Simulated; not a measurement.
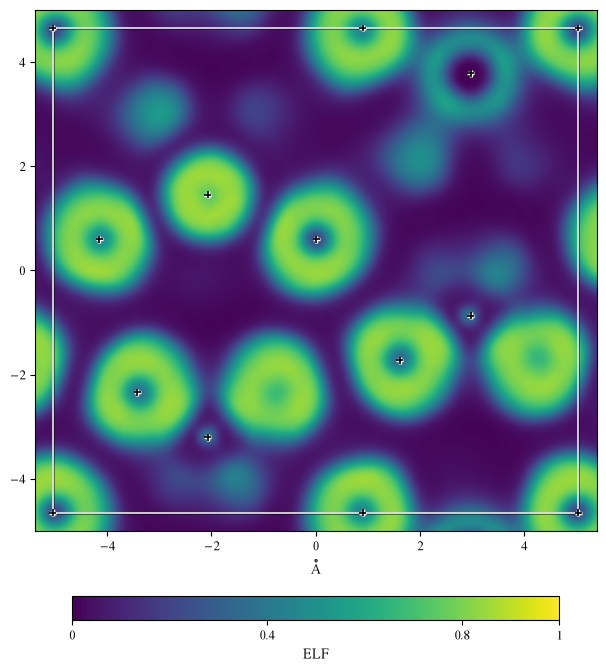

The electron localisation function on a plane through atoms (crosses mark nuclei in the plane).

Theory: DFT PBEsol, scalar-relativistic, plane waves, PAW.

Candidates:
A. Ga15PbO24 (cell charge +1, with a compensating background) (cell with a defect), a = 7.54 Å, b = 7.65 Å, c = 8.42 Å, α = 72.48°, β = 75.38°, γ = 67.31°. 
B. HfGa15O24 (cell charge +1, with a compensating background) (cell with a defect), a = 7.54 Å, b = 7.65 Å, c = 8.42 Å, α = 72.48°, β = 75.38°, γ = 67.31°. 
C. Hf5Si6BO24 (cell charge −1, with a compensating background) (cell with a defect), a = 6.58 Å, b = 6.58 Å, c = 10.09 Å, α = 109.04°, β = 109.04°, γ = 90.00°. 

### Which system is this?

Candidate C: Hf5Si6BO24 on the (110) plane of the calculation cell, which holds B, Hf, Si and O. Si–O (1.63 Å): the ELF peaks at about 0.85 between the atoms: a short, strongly polar bond.

Cost: 3 timed runs behind this (PBEsol relaxation; inputs of 36 to 40 atoms) needed 16 to 52 s of wall time each, on 8 threads of Arm Neoverse V1 or Arm Neoverse V2. The hosts were shared, so the times are rough. The program was a development build.
